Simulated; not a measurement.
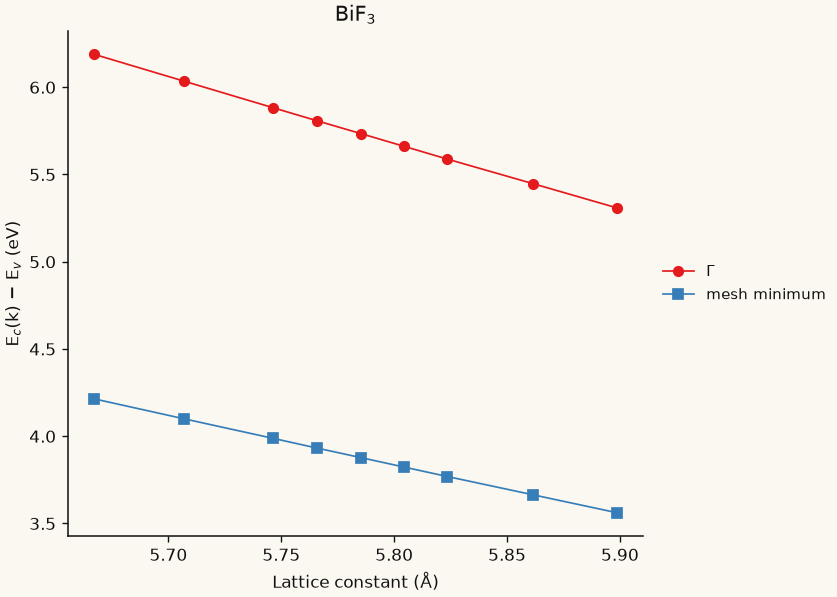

Lowest conduction level at Γ, counted from the valence-band top at W, and the lowest one over the whole k mesh (the mesh minimum, which lies off that point).

System: BiF$_{3}$, space group Fm-3m, 4 atoms in the primitive cell. The cell is scaled at fixed shape and fractional positions. LDA, built-in PAW set, no spin polarisation, no spin-orbit coupling, 8×8×8 k mesh, 420 eV cutoff, Fermi-Dirac smearing of 0.01 eV.

Question: How does each level move from a = 5.667 Å to a = 5.899 Å?

Answer: Γ falls by 0.88 eV and the mesh minimum falls by 0.65 eV.

Question: What are the deformation potentials dE/d ln V?

Answer: Straight lines against ln V have slopes of −7.3 eV at Γ and −5.4 eV at the mesh minimum.

The values:
| cell | Γ (eV) | mesh minimum (eV) | pressure (GPa) |
| --- | --- | --- | --- |
| a = 5.667 Å | 6.19 | 4.21 | −3.5 |
| a = 5.707 Å | 6.03 | 4.10 | −6.4 |
| a = 5.746 Å | 5.88 | 3.99 | −9.0 |
| a = 5.766 Å | 5.81 | 3.93 | −10.2 |
| a = 5.785 Å | 5.73 | 3.88 | −11.3 |
| a = 5.805 Å | 5.66 | 3.82 | −12.3 |
| a = 5.824 Å | 5.59 | 3.77 | −13.3 |
| a = 5.861 Å | 5.45 | 3.66 | −15.0 |
| a = 5.899 Å | 5.31 | 3.56 | −16.6 |

The PAW data sets were made with another functional. Spin-orbit coupling is left out, which matters for Bi. The lowest empty level at Γ is threefold here, not the s-like one.

Run times: 9 timed runs behind this (inputs of 4 atoms) took 3.1 to 25 s of wall time each (median 3.6 s), on one thread of Arm Neoverse V1 or Arm Neoverse V2. Launch command: `dft run input.yaml --threads 1 --pin off --max-ram 4096MiB --backend cpu --events-out ev --progress --plain --runs-dir out`. The hosts were shared, and the program was a development build.
